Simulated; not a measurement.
Geometry relaxation of AlGa₃N₄ (part 1 of 2)

AlGa₃N₄ (Pm, 8 atoms in the cell), computed with DFT PBEsol, scalar-relativistic, plane waves, PAW, no spin polarisation.

The structure derives from a Materials Project entry. Figures and captions count atoms from 1; the log counts them from 0 in places.

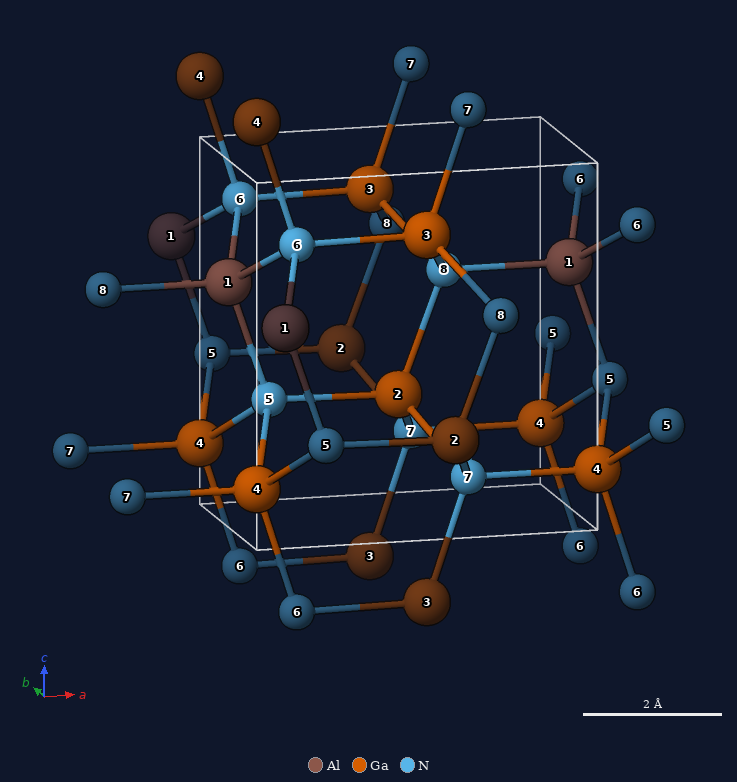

Fig. 1: The input geometry (ball-and-stick view of the cell of the calculation, seen slightly off an axis; neighbours outside the cell are drawn fainter; atoms are numbered from 1 in the order of the input). Near neighbours in the crystal (not all of them lie inside the picture): Al has 4 N at 1.89 to 1.90 Å; Ga has 4 N at 1.94 to 1.97 Å; N has 1 Al at 1.89 Å and 3 Ga at 1.95 to 1.96 Å; N has 2 Al at 1.90 Å and 2 Ga at 1.96 to 1.97 Å; N has 4 Ga at 1.94 to 1.95 Å.

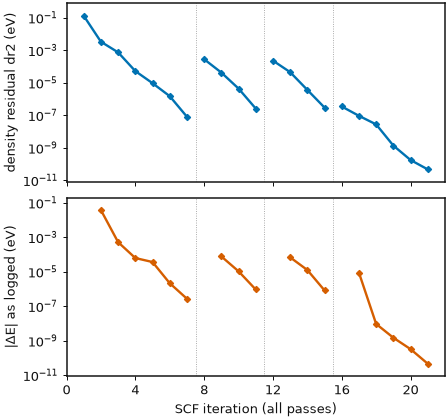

Fig. 2: Convergence of the self-consistent field: density residual dr2 and size of the energy change against the SCF iteration. The dotted lines part the SCF passes of the relaxation: geometry steps, rejected trials and re-solves on a re-selected basis. The passes take 7, 4, 4 and 6 iterations.

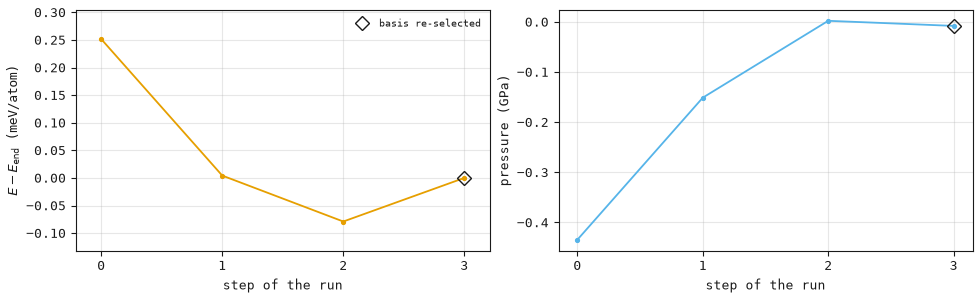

Fig. 3: Progress of the relaxation, step by step (the first geometry is step 0 here and step 1 in the log). The largest moves relative to the cell, 0.007 Å, are those of N5, N6 and N8. By element the largest moves are N 0.007 Å, Ga 0.001 Å, Al 0.001 Å. Cell: a 5.146 → 5.142 Å (−0.1 %), b 3.167 → 3.165 Å (−0.1 %), c 5.484 → 5.478 Å (−0.1 %). Volume −0.2 %. Distances before and after: Ga4–N6 1.965 → 1.958 Å, Al1–N8 1.893 → 1.899 Å, Ga3–N6 1.967 → 1.961 Å, Al1–N5 1.890 → 1.895 Å. The space group stays Pm (No. 6). After 2 geometry steps the energy has fallen by 0.3 meV per atom. The largest force component goes from 0.16 to 0.0045 eV/Å. The pressure goes from −0.43 to −0.01 GPa. A last SCF at the same geometry on a re-selected plane-wave basis shifts the energy by +0.1 meV per atom. (Atoms are counted from 1 in the order of the input.)

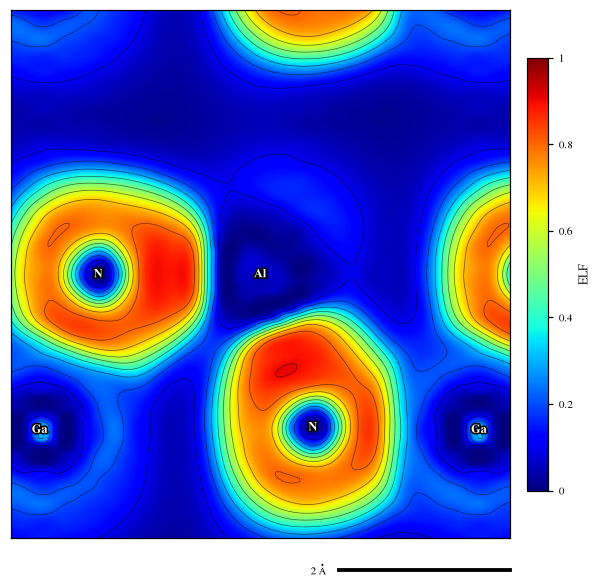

Fig. 4: Electron localisation function on the (010) plane of the conventional cell. The section cuts through Al, Ga and N sites. Ga–N (1.94 Å): the ELF is about 0.45 at the midpoint. The plotted fields are those of the smooth pseudo-waves, so they aren't physical inside the PAW spheres.

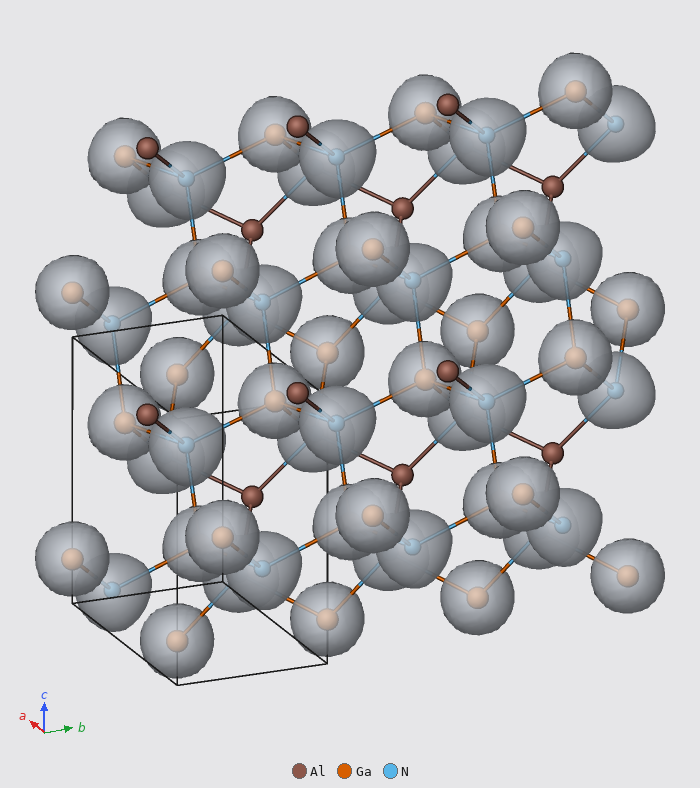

Fig. 5: Isosurface of the valence charge density (pseudo) at 1 e/Å³ (grey), seen at an oblique angle. Sticks mark near contacts. The outline is the cell set on symmetry axes. At this value the density breaks into separate islands; it holds about 65 % of the electrons treated as valence (semicore included). It is pinched off along the Al–N (1.89 Å) and Ga–N (1.94 Å) contacts. On the grid the lowest density along these lines, outside the cores, is 0.57 e/Å³ (Al–N, 1.89 Å) and 0.74 e/Å³ (Ga–N, 1.94 Å).

The input that produced these results follows, with the program's output.

The input:
```yaml
crystal:
  lattice:
    - [5.1455897724, 0.0, 0.0]
    - [0.0, 3.16707762, 0.0]
    - [-0.0037175149, 0.0, 5.4836534091]
  atoms:
    - { symbol: Al, position: [0.00050108, 0.5, 0.6673044] }
    - { symbol: Ga, position: [0.49913931, 0.5, 0.33514653] }
    - { symbol: Ga, position: [0.49913488, 0.0, 0.83132616] }
    - { symbol: Ga, position: [0.99990822, 0.0, 0.16624089] }
    - { symbol: "N", position: [0.11923844, 0.5, 0.34129715] }
    - { symbol: "N", position: [0.11682905, 0.0, 0.82526452] }
    - { symbol: "N", position: [0.62024701, 0.0, 0.16615093] }
    - { symbol: "N", position: [0.63260202, 0.5, 0.66727042] }
basis:
  ecutwfc: 420
kpoints:
  mp_grid: { grid: [6, 8, 6] }
hamiltonian:
  xc: pbesol
scf:
  occupations: { method: gaussian, width: 0.02 }
output:
  forces: true
  stress: true
  eigenvalues: true
  write_density: true
  write_potential: true
  elf: true
  volumetric_format: npy
relax:
  adjacent_minimum: "off"
  f_tol: 0.01
  max_steps: 80
  cell: { stress_tol: 0.05 }
```

Launch command:
```bash
dft run input.yaml --threads 2 --pin off --max-ram 5120MiB --backend cpu --events-out ev --progress --plain --runs-dir out
```

The program's output:
```
Engine: dft, x86_64-unknown-linux-gnu
Pseudopotentials: kind: paw
Pseudopotential: Al, paw, valence charge 3, recommended cutoff 420 eV (normal), Al.paw
Pseudopotential: Ga, paw, valence charge 13, recommended cutoff 420 eV (normal), Ga.paw
Pseudopotential: N, paw, valence charge 5, recommended cutoff 420 eV (normal), N.paw
Functional definition: PBEsol
  exchange = pbesol_x
  correlation = pbesol_c
Crystal: 8 atoms, lattice volume = 89.364 Å³
Basis set: ecut = 420 eV, 1757 PW (Γ), exchange–correlation on 72×48×80 points (8 copies of the dense FFT grid, shifted against one another)
Bands: 39, of which v1, the nominal top of the filled ones, is band 31 counted from 1 (30 counted from 0)
Symmetry: 2 space group operations
Space group: Pm (ITA 6), of the structure as read, at distance tolerance 4.5e-5 Å
k-points: 100 of 288 (time reversal used)
Non-local potential: Al, projectors of the file, l = 0: 2, l = 1: 2, l = 2: 1
Non-local potential: Ga, projectors of the file, l = 0: 2, l = 1: 2, l = 2: 3, l = 3: 1
Non-local potential: N, projectors of the file, l = 0: 2, l = 1: 2, l = 2: 1
PAW form: soft (Blöchl's): semilocal exchange-correlation on the pseudo side does not see the compensation charge
PAW frozen core: Al, regenerated for the run's functional, and the local potential with it (the file was generated under x = pbe(κ = 0.804, μ = 0.2195149727645171), c = pbe(β = 0.06672455060314922))
PAW frozen core: Ga, regenerated for the run's functional, and the local potential with it (the file was generated under x = pbe(κ = 0.804, μ = 0.2195149727645171), c = pbe(β = 0.06672455060314922))
PAW frozen core: N, regenerated for the run's functional, and the local potential with it (the file was generated under x = pbe(κ = 0.804, μ = 0.2195149727645171), c = pbe(β = 0.06672455060314922))
PAW one-centre angular grid: Al, 110 points (default); XC on 64 Gauss nodes
PAW one-centre angular grid: Ga, 590 points (default); XC on 64 Gauss nodes
PAW one-centre angular grid: N, 110 points (default); XC on 64 Gauss nodes
Initial density: superposition of atomic densities (neutral atoms: chi_scale 0, normalization atom), corrected by the library's trained network
Initial wavefunctions: pseudopotential atomic-orbital guess
Functional: x = pbesol(κ = 0.804, μ = 0.12345679012345678), c = pbesol(β = 0.046)
SCF iter   1: F=—  HF=-13274.505200 eV  |F-HF|=—  |Δ(HF+E_count)|=         —  Δρ=1.23e-2  dr2=1.34e-1  ethr=1.77e-3  ⟨swp⟩=6.4  Hψ=15764  notcnv=0
preconditioner: auto → Resta (q_TF=auto, 2.567 Å⁻¹)  ε∞=4.7  [insulator: Δε(μ)=2.259 eV  Ē_g=16.091 eV  σ=0.020 eV  W_gap=1.00  n_scr=22 (ndim 8)  ℏωp=30.9 eV  f_vac=0.000  D(μ)=0.00/eV (n_scr^D=0)  ε∞_Penn≈4.7]
SCF iter   2: F=—  HF=-13274.467137 eV  |F-HF|=—  |Δ(HF+E_count)|=   3.81e-2  Δρ=1.88e-3  dr2=3.38e-3  ethr=2.16e-4  ⟨swp⟩=2.0  Hψ=6053  notcnv=0  defer=306
SCF iter   3: F=—  HF=-13274.466611 eV  |F-HF|=—  |Δ(HF+E_count)|=   5.26e-4  Δρ=9.13e-4  dr2=7.51e-4  ethr=5.45e-6  ⟨swp⟩=2.8  Hψ=6459  notcnv=0  defer=306
SCF iter   4: F=—  HF=-13274.466547 eV  |F-HF|=—  |Δ(HF+E_count)|=   6.32e-5  Δρ=2.53e-4  dr2=5.30e-5  ethr=1.21e-6  ⟨swp⟩=3.0  Hψ=7122  notcnv=0  defer=306
SCF iter   5: F=—  HF=-13274.466510 eV  |F-HF|=—  |Δ(HF+E_count)|=   3.71e-5  Δρ=1.14e-4  dr2=9.56e-6  ethr=8.55e-8  ⟨swp⟩=2.0  Hψ=6672  notcnv=0  defer=306
SCF iter   6: F=—  HF=-13274.466512 eV  |F-HF|=—  |Δ(HF+E_count)|=   2.20e-6  Δρ=3.85e-5  dr2=1.52e-6  ethr=1.54e-8  ⟨swp⟩=2.1  Hψ=6463  notcnv=0  defer=306
SCF iter   7: F=-13274.466512 eV  HF=-13274.466512 eV  |F-HF|=5.26e-9  |Δ(HF+E_count)|=   2.77e-7  Δρ=9.91e-6  dr2=8.26e-8  ethr=1.61e-10  ⟨swp⟩=11.2  Hψ=28002  notcnv=0
SCF 1 converged in 7 iterations: F = -13274.466512 eV  dr2 = 8.26e-8
  greatest PAW one-centre occupation: 0.995 electrons in one spin orbital (limit 2), on the Ga atom at site 3 (counted from 0), in its partial waves of l = 2
relax step   1: F+E_penalty+E_count = -13274.46651215 eV  Δ(F+E_penalty+E_count) = +0.000e0 eV  max|allowed force component| = 1.586e-1 eV/Å  Δτ_max = 0.0000 Å  P = -0.435 GPa  Ω = 89.364 Å³  (7 SCF iters, dr2 threshold 1.00e-7 eV, accepted)
Crystal: 8 atoms, lattice volume = 89.234 Å³
Basis set: ecut = 420 eV, 1749 PW (Γ), exchange–correlation on 72×48×80 points (8 copies of the dense FFT grid, shifted against one another)
Initial density: handed on by an earlier stage of this run
Initial wavefunctions: those handed on with the density
iter 1 solved again at ethr=4.44e-7 eV; its pass at ethr=3.10e-3 eV (dr2=2.75e-4 eV) is discarded
SCF iter   1: F=—  HF=-13274.468582 eV  |F-HF|=—  |Δ(HF+E_count)|=         —  Δρ=5.04e-4  dr2=2.85e-4  ethr=4.44e-7  ⟨swp⟩=2.0  Hψ=14336  notcnv=0
preconditioner: auto → Resta (q_TF=auto, 2.568 Å⁻¹)  ε∞=4.7  [insulator: Δε(μ)=2.356 eV  Ē_g=16.129 eV  σ=0.020 eV  W_gap=1.00  n_scr=22 (ndim 8)  ℏωp=31.0 eV  f_vac=0.000  D(μ)=0.00/eV (n_scr^D=0)  ε∞_Penn≈4.7]
SCF iter   2: F=—  HF=-13274.468503 eV  |F-HF|=—  |Δ(HF+E_count)|=   7.85e-5  Δρ=1.87e-4  dr2=4.29e-5  ethr=4.44e-7  ⟨swp⟩=2.0  Hψ=5053  notcnv=0
SCF iter   3: F=—  HF=-13274.468492 eV  |F-HF|=—  |Δ(HF+E_count)|=   1.08e-5  Δρ=6.18e-5  dr2=4.48e-6  ethr=6.92e-8  ⟨swp⟩=2.0  Hψ=4949  notcnv=0
SCF iter   4: F=-13274.468491 eV  HF=-13274.468491 eV  |F-HF|=1.33e-7  |Δ(HF+E_count)|=   9.48e-7  Δρ=1.61e-5  dr2=2.64e-7  ethr=1.29e-9  ⟨swp⟩=11.1  Hψ=34283  notcnv=0
SCF 2 converged in 4 iterations: F = -13274.468491 eV  dr2 = 2.64e-7
relax step   2: F+E_penalty+E_count = -13274.46849127 eV  Δ(F+E_penalty+E_count) = -1.979e-3 eV  max|allowed force component| = 7.865e-2 eV/Å  Δτ_max = 0.0041 Å  P = -0.151 GPa  Ω = 89.234 Å³  energy of the carried Pulay correction = +4.244e-4 eV  (4 SCF iters, dr2 threshold 8.00e-7 eV, accepted)
Crystal: 8 atoms, lattice volume = 89.165 Å³
iter 1 solved again at ethr=3.56e-7 eV; its pass at ethr=3.10e-3 eV (dr2=2.20e-4 eV) is discarded
```

Run time: a run of the PBEsol cell relaxation behind this (8 atoms in its input) took 52 s of wall time on 2 threads of AMD EPYC 7R13 (Zen 3), with a peak memory of 0.6 GiB. The host was shared with other jobs. The program was a development build.
